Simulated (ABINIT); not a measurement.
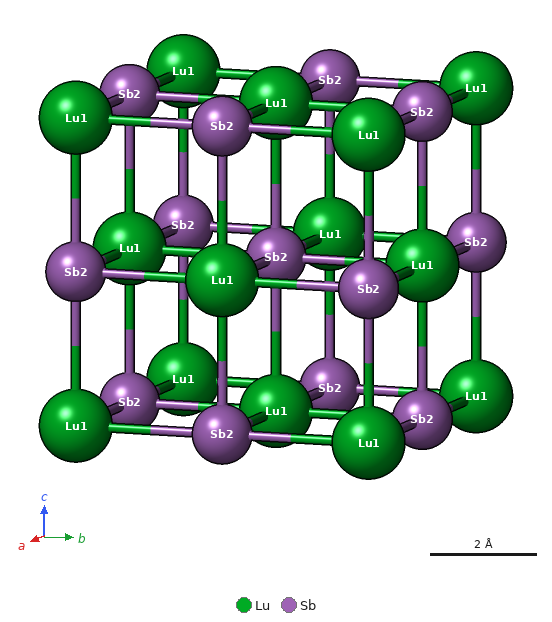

**Figure 1.** The structure as given in the input (ball-and-stick view of the cell 4 times as large as that of the calculation, set on its symmetry axes, seen slightly off an axis; atoms are numbered from 1 in the order of the input). An atom can appear more than once, as a periodic image.

**Run report: LuSb, phonon bands calculation (part 1 of 4)**

The run: phonon bands calculation of LuSb (Fm-3m, 2 atoms in the cell). Method and program: Kohn-Sham DFT of a periodic cell, LDA, JTH PAW LDA v2.0, no spin polarisation (ABINIT 10.8.3).

The structure derives from a Materials Project entry.

Output:
```
.Version 10.8.3 of ABINIT
 DATASET    1 : space group Fm -3 m (#225); Bravais cF (face-center cubic)
================================================================================
 Values of the parameters that define the memory need for DATASET  1.
     intxc =       0    ionmov =       0      iscf =      17    lmnmax =      32
     lnmax =       8     mgfft =      36  mpssoang =       4    mqgrid =    3001
     natom =       2  nloc_mem =       2    nspden =       1   nspinor =       1
    nsppol =       1      nsym =      48    n1xccc =       1    ntypat =       2
    occopt =       3   xclevel =       1
       mpw =        1868          nfft =       46656          nkpt =          10
Pmy_natom=         1
 PAW method is used; the additional fine FFT grid is defined by:
   mgfftf=        48    nfftf =    110592
================================================================================
================================================================================

 DATASET    2 : space group Fm -3 m (#225); Bravais cF (face-center cubic)
================================================================================
 Values of the parameters that define the memory need for DATASET  2 (RF).
     intxc =       0      iscf =       7    lmnmax =      32     lnmax =       8
     mgfft =      36  mpssoang =       4    mqgrid =    3001     natom =       2
  nloc_mem =       2    nspden =       1   nspinor =       1    nsppol =       1
      nsym =      48    n1xccc =       1    ntypat =       2    occopt =       3
   xclevel =       1
      nfft =       46656          nkpt =         128
Pmy_natom=         1
================================================================================
================================================================================

 DATASET    3 : space group Fm -3 m (#225); Bravais cF (face-center cubic)
================================================================================
 Values of the parameters that define the memory need for DATASET  3 (RF).
     intxc =       0      iscf =       7    lmnmax =      32     lnmax =       8
     mgfft =      36  mpssoang =       4    mqgrid =    3001     natom =       2
  nloc_mem =       2    nspden =       1   nspinor =       1    nsppol =       1
      nsym =      48    n1xccc =       1    ntypat =       2    occopt =       3
   xclevel =       1
      nfft =       46656          nkpt =         256
Pmy_natom=         1
================================================================================
================================================================================

 DATASET    4 : space group Fm -3 m (#225); Bravais cF (face-center cubic)
================================================================================
 Values of the parameters that define the memory need for DATASET  4 (RF).
     intxc =       0      iscf =       7    lmnmax =      32     lnmax =       8
     mgfft =      36  mpssoang =       4    mqgrid =    3001     natom =       2
  nloc_mem =       2    nspden =       1   nspinor =       1    nsppol =       1
      nsym =      48    n1xccc =       1    ntypat =       2    occopt =       3
   xclevel =       1
      nfft =       46656          nkpt =         256
Pmy_natom=         1
================================================================================
================================================================================

--------------------------------------------------------------------------------
------------- Echo of variables that govern the present computation ------------
--------------------------------------------------------------------------------
 -outvars: echo values of preprocessed input variables --------
            acell      7.9201031344E+00  7.9201031344E+00  7.9201031344E+00 Bohr
              amu      1.74967000E+02  1.21753000E+02
          chkprim           0
      chksymtnons           0
             ecut      2.30000000E+01 Hartree
           ecutsm      5.00000000E-01 Hartree
           getwfk1          0
           getwfk2          1
           getwfk3          1
           getwfk4          1
             iscf1         17
             iscf2          7
             iscf3          7
             iscf4          7
              ixc           7
           jdtset        1    2    3    4
                       outvar_i_n : Printing only first  50 k-points.
           kptopt1          1
           kptopt2          2
           kptopt3          3
           kptopt4          3
         kptrlatt        4   -4    4     -4    4    4     -4   -4    4
          kptrlen      4.48028691E+01
            natom           2
            nband1         28
            nband2         28
            nband3         28
            nband4         28
           nbdbuf1          4
           nbdbuf2          2
           nbdbuf3          2
           nbdbuf4          2
           ndtset           4
            ngfft          36      36      36
          ngfftdg1         48      48      48
          ngfftdg2         48      48      48
          ngfftdg3         50      50      50
          ngfftdg4         50      50      50
             nkpt1         10
             nkpt2        128
             nkpt3        256
             nkpt4        256
            nline1          6
            nline2          4
            nline3          4
            nline4          4
             nqpt1          0
             nqpt2          1
             nqpt3          1
             nqpt4          1
            nstep          80
             nsym          48
           ntypat           2
                       prtocc : prtvol=0, do not print more k-points.
                       prtocc : prtvol=0, do not print more k-points.
                       prtocc : prtvol=0, do not print more k-points.
           occopt           3
        optdriver1          0
        optdriver2          1
        optdriver3          1
        optdriver4          1
        pawecutdg      4.50000000E+01 Hartree
           prtden           0
        prtebands           0
           prteig           0
            prtwf1          1
            prtwf2          0
            prtwf3          0
            prtwf4          0
              qpt1     0.00000000E+00  0.00000000E+00  0.00000000E+00
              qpt2     0.00000000E+00  0.00000000E+00  0.00000000E+00
              qpt3     5.00000000E-01  0.00000000E+00  0.00000000E+00
              qpt4     5.00000000E-01  5.00000000E-01  0.00000000E+00
           rfphon1          0
           rfphon2          1
           rfphon3          1
           rfphon4          1
            rprim      0.0000000000E+00  7.0710678120E-01  7.0710678120E-01
                       7.0710678120E-01  0.0000000000E+00  7.0710678120E-01
                       7.0710678120E-01  7.0710678120E-01  0.0000000000E+00
           shiftk      5.00000000E-01  5.00000000E-01  5.00000000E-01
          spgroup         225
           tolsym      1.00000000E-06
           tolvrs1     1.00000000E-11
           tolvrs2     1.00000000E-08
           tolvrs3     1.00000000E-08
           tolvrs4     1.00000000E-08
           tolwfr1     1.00000000E-14
           tolwfr2     0.00000000E+00
           tolwfr3     0.00000000E+00
           tolwfr4     0.00000000E+00
           tsmear      1.83746611E-03 Hartree
            typat      1  2
           useylm           1
                       outvars : Printing only first  50 k-points.
           xangst      0.0000000000E+00  0.0000000000E+00  0.0000000000E+00
                       2.9635821601E+00  2.9635821601E+00  2.9635821601E+00
            xcart      0.0000000000E+00  0.0000000000E+00  0.0000000000E+00
                       5.6003586342E+00  5.6003586342E+00  5.6003586342E+00
             xred      0.0000000000E+00  0.0000000000E+00  0.0000000000E+00
                       5.0000000000E-01  5.0000000000E-01  5.0000000000E-01
            znucl       71.00000   51.00000

================================================================================

 chkinp: Checking input parameters for consistency, jdtset=   1.

 chkinp: Checking input parameters for consistency, jdtset=   2.

 chkinp: Checking input parameters for consistency, jdtset=   3.

 chkinp: Checking input parameters for consistency, jdtset=   4.

================================================================================
== DATASET  1 ==================================================================

--- !DatasetInfo
iteration_state: {dtset: 1, }
dimensions: {natom: 2, nkpt: 10, mband: 28, nsppol: 1, nspinor: 1, nspden: 1, mpw: 1868, }
cutoff_energies: {ecut:  23.0, pawecutdg:  45.0, }
electrons: {nelect:   4.00000000E+01, charge:   0.00000000E+00, occopt:   3.00000000E+00, tsmear:   1.83746611E-03, }
meta: {optdriver: 0, ionmov: 0, optcell: 0, iscf: 17, paral_kgb: 0, }
...

 Exchange-correlation functional for the present dataset will be:
  LDA: Perdew-Wang 92 LSD fit to Ceperley-Alder data - ixc=7
  J.P.Perdew and Y.Wang, PRB 45, 13244 (1992)

 Real(R)+Recip(G) space primitive vectors, cartesian coordinates (Bohr,Bohr^-1):
 R(1)=  0.0000000  5.6003586  5.6003586  G(1)= -0.0892800  0.0892800  0.0892800
 R(2)=  5.6003586  0.0000000  5.6003586  G(2)=  0.0892800 -0.0892800  0.0892800
 R(3)=  5.6003586  5.6003586  0.0000000  G(3)=  0.0892800  0.0892800 -0.0892800
 Unit cell volume ucvol=  3.5129948E+02 bohr^3
 Angles (23,13,12)=  6.00000000E+01  6.00000000E+01  6.00000000E+01 degrees

 Coarse grid specifications (used for wave-functions):

 getcut: wavevector=  0.0000  0.0000  0.0000  ngfft=  36  36  36
         ecut(hartree)=     23.000   => boxcut(ratio)=   2.10544

 Fine grid specifications (used for densities):

 getcut: wavevector=  0.0000  0.0000  0.0000  ngfft=  48  48  48
         ecut(hartree)=     45.000   => boxcut(ratio)=   2.00696

--- Pseudopotential description ------------------------------------------------
- pspini: atom type   1  psp file is ./Lu.LDA_PW-JTH.xml
 Pseudopotential format is: paw10
 basis_size (lnmax)=  8 (lmn_size= 32), orbitals=   0   0   1   1   2   2   3   3
 Spheres core radius: rc_sph= 2.50723334
 Shapefunction is SIN type: shapef(r)=[sin(pi*r/rshp)/(pi*r/rshp)]**2
 Radius for shape functions =  2.31030136
 Compensation charge density is not taken into account in XC energy/potential

- pspini: atom type   2  psp file is ./Sb.LDA_PW-JTH.xml
 Pseudopotential format is: paw10
 basis_size (lnmax)=  6 (lmn_size= 18), orbitals=   0   0   1   1   2   2
 Spheres core radius: rc_sph= 2.40089151
 Shapefunction is BESSEL type: shapef(r,l)=aa(1,l)*jl(q(1,l)*r)+aa(2,l)*jl(q(2,l)*r)
 Radius for shape functions =  2.00542650
 Compensation charge density is not taken into account in XC energy/potential

   3.90509882E+03                                ecore*ucvol(ha*bohr**3)
--------------------------------------------------------------------------------

================================================================================

--- !BeginCycle
iteration_state: {dtset: 1, }
solver: {iscf: 17, nstep: 80, nline: 6, wfoptalg: 10, }
tolerances: {tolwfr: 1.00E-14, tolvrs: 1.00E-11, }
...

     iter   Etot(hartree)      deltaE(h)  residm     nres2
 ETOT  1  -356.09176509004    -3.561E+02 1.367E+01 9.629E+00
 ETOT  2  -361.49094376267    -5.399E+00 2.659E-01 3.855E+02
 ETOT  3  -361.29459782742     1.963E-01 1.094E-01 1.051E+02
 ETOT  4  -361.16831200703     1.263E-01 4.435E-02 3.295E+01
 ETOT  5  -361.04570593359     1.226E-01 1.878E-01 5.406E+00
 ETOT  6  -361.03417609405     1.153E-02 9.017E-03 3.883E+00
 ETOT  7  -361.00949048140     2.469E-02 6.733E-02 1.653E+00
 ETOT  8  -361.00279322885     6.697E-03 1.618E-02 9.013E-01
 ETOT  9  -361.00014108948     2.652E-03 5.938E-03 5.029E-01
 ETOT 10  -360.99990904937     2.320E-04 1.203E-04 4.181E-01
 ETOT 11  -360.99694205798     2.967E-03 1.427E-01 1.310E-01
 ETOT 12  -360.99579014164     1.152E-03 2.386E-03 1.177E-02
 ETOT 13  -360.99586144249    -7.130E-05 6.823E-05 2.865E-03
 ETOT 14  -360.99586603535    -4.593E-06 2.071E-06 2.523E-03
 ETOT 15  -360.99586131930     4.716E-06 1.612E-06 1.658E-03
 ETOT 16  -360.99585598543     5.334E-06 5.093E-06 8.300E-04
 ETOT 17  -360.99585669431    -7.089E-07 2.713E-07 9.029E-04
 ETOT 18  -360.99585494561     1.749E-06 1.070E-06 6.648E-04
 ETOT 19  -360.99585627216    -1.327E-06 9.085E-07 7.619E-04
 ETOT 20  -360.99585566038     6.118E-07 3.420E-07 6.088E-04
 ETOT 21  -360.99585197968     3.681E-06 1.745E-05 5.047E-05
 ETOT 22  -360.99585185613     1.236E-07 1.771E-06 6.350E-06
 ETOT 23  -360.99585193415    -7.801E-08 6.570E-07 5.221E-06
 ETOT 24  -360.99585192698     7.163E-09 1.225E-07 8.855E-08
 ETOT 25  -360.99585195783    -3.084E-08 1.867E-09 1.332E-07
 ETOT 26  -360.99585195728     5.436E-10 6.222E-09 2.783E-09
 ETOT 27  -360.99585195739    -1.033E-10 2.759E-11 4.350E-09
 ETOT 28  -360.99585195737     1.722E-11 2.355E-10 4.612E-10
 ETOT 29  -360.99585195737    -3.695E-12 2.060E-12 1.145E-09
 ETOT 30  -360.99585195737     4.434E-12 2.156E-11 6.347E-11
 ETOT 31  -360.99585195737    -3.979E-12 1.366E-12 4.094E-11
 ETOT 32  -360.99585195737     1.023E-12 1.536E-14 1.518E-11
 ETOT 33  -360.99585195737     0.000E+00 1.245E-13 5.177E-12
 ETOT 34  -360.99585195737     2.274E-12 1.456E-13 9.375E-14
 ETOT 35  -360.99585195737    -1.762E-12 6.245E-14 5.368E-13
 ETOT 36  -360.99585195737     5.116E-13 9.924E-15 3.450E-13

 At SCF step   36  max residual=  9.92E-15 < tolwfr=  1.00E-14 AND nres2   =  3.45E-13 < tolvrs=  1.00E-11 =>converged.

 Cartesian components of stress tensor (hartree/bohr^3)
  sigma(1 1)= -1.02214066E-05  sigma(3 2)=  0.00000000E+00
  sigma(2 2)= -1.02214066E-05  sigma(3 1)=  0.00000000E+00
  sigma(3 3)= -1.02214066E-05  sigma(2 1)=  0.00000000E+00

--- !ResultsGS
iteration_state: {dtset: 1, }
comment   : Summary of ground state results
lattice_vectors:
- [  0.0000000,   5.6003586,   5.6003586, ]
- [  5.6003586,   0.0000000,   5.6003586, ]
- [  5.6003586,   5.6003586,   0.0000000, ]
lattice_lengths: [   7.92010,    7.92010,    7.92010, ]
lattice_angles: [ 60.000,  60.000,  60.000, ] # degrees, (23, 13, 12)
lattice_volume:   3.5129948E+02
convergence: {deltae:  5.116E-13, res2:  3.450E-13, residm:  9.924E-15, diffor: null, }
etotal    :  -3.60995852E+02
entropy   :   0.00000000E+00
fermie    :   2.71602572E-01
cartesian_stress_tensor: # hartree/bohr^3
- [ -1.02214066E-05,   0.00000000E+00,   0.00000000E+00, ]
- [  0.00000000E+00,  -1.02214066E-05,   0.00000000E+00, ]
- [  0.00000000E+00,   0.00000000E+00,  -1.02214066E-05, ]
pressure_GPa:   3.0072E-01
xred      :
- [  0.0000E+00,   0.0000E+00,   0.0000E+00, Lu]
- [  5.0000E-01,   5.0000E-01,   5.0000E-01, Sb]
cartesian_forces: # hartree/bohr
- [ -0.00000000E+00,  -0.00000000E+00,  -0.00000000E+00, ]
- [ -0.00000000E+00,  -0.00000000E+00,  -0.00000000E+00, ]
force_length_stats: {min:   0.00000000E+00, max:   0.00000000E+00, mean:   0.00000000E+00, }
...

 Integrated electronic density in atomic spheres:
 ------------------------------------------------
 Atom  Sphere_radius  Integrated_density
    1        2.50723         22.73125304
    2        2.40089         12.68983298

================================================================================

 ----iterations are completed or convergence reached----

 Mean square residual over all n,k,spin=   45.579E-16; max=  99.241E-16
 reduced coordinates (array xred) for    2 atoms
       0.000000000000      0.000000000000      0.000000000000
       0.500000000000      0.500000000000      0.500000000000
 rms dE/dt=  0.0000E+00; max dE/dt=  0.0000E+00; dE/dt below (all hartree)
    1       0.000000000000      0.000000000000      0.000000000000
    2       0.000000000000      0.000000000000      0.000000000000

 cartesian coordinates (angstrom) at end:
    1      0.00000000000000     0.00000000000000     0.00000000000000
    2      2.96358216007126     2.96358216007126     2.96358216007126

 cartesian forces (hartree/bohr) at end:
    1     -0.00000000000000    -0.00000000000000    -0.00000000000000
    2     -0.00000000000000    -0.00000000000000    -0.00000000000000
 frms,max,avg= 0.0000000E+00 0.0000000E+00   0.000E+00  0.000E+00  0.000E+00 h/b
```

The ABINIT run behind this needed 24 min on 4 MPI ranks of Intel Xeon Platinum 8259CL (Skylake/Cascade Lake). The host was shared with other jobs.
